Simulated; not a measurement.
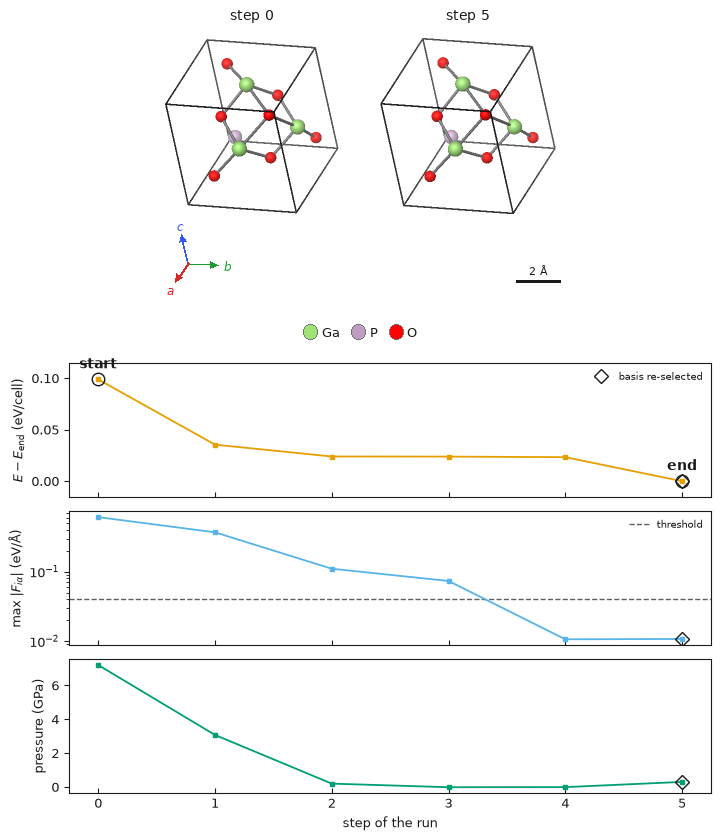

First and last geometry of a relaxation of a crystal of Ga₃PO₇ (set up in R3m) (coarse preliminary run), with the history of the run. The picture is a ball-and-stick view of the cell of the calculation, seen from a free direction.

Method: DFT PBE, scalar-relativistic, plane waves, PAW. (plane-wave cutoff 420 eV; k-point mesh 6 × 6 × 6; occupations gaussian; smearing width 0.1 eV; no spin polarisation; cell and atoms relaxed; force threshold 0.04 eV/Å; at most 70 steps)

What do the curves and the structures tell?

Answer. It converged. Over 4 accepted moves (5 points after the start) the energy falls by 98.9 meV per cell of the calculation. The largest force component goes from 0.61 to 0.011 eV/Å. The pressure goes from 7.21 to 0.30 GPa. The SCF was repeated once at an unchanged geometry on a basis and grid sized afresh for the cell, which shifted the energy by 23.4 meV per cell of the calculation at most. The P atom moves most relative to the cell: 0.008 Å along [1 1 1]. By element the largest moves are P 0.008 Å, O 0.005 Å, Ga 0.003 Å. The volume changes by +3.5 %, with a = b = c 5.091 → 5.151 Å (+1.2 %). Near-neighbour distances that change, for instance: Ga–O 2.142 → 2.171 Å, Ga–O 1.866 → 1.889 Å, O–P 1.576 → 1.598 Å, Ga–O 1.894 → 1.916 Å. The space group stays R3m (No. 160).

The PBE cell relaxation behind this (11 atoms in its input) needed 2.9 min of wall time on one thread of Arm Neoverse V1, with a peak memory of 0.44 GiB. The command was `dft run input.yaml --threads 1 --pin off --max-ram 2560MiB --backend cpu --events-out ev --progress --plain --runs-dir out`. The host was shared with other jobs. The program was a development build.
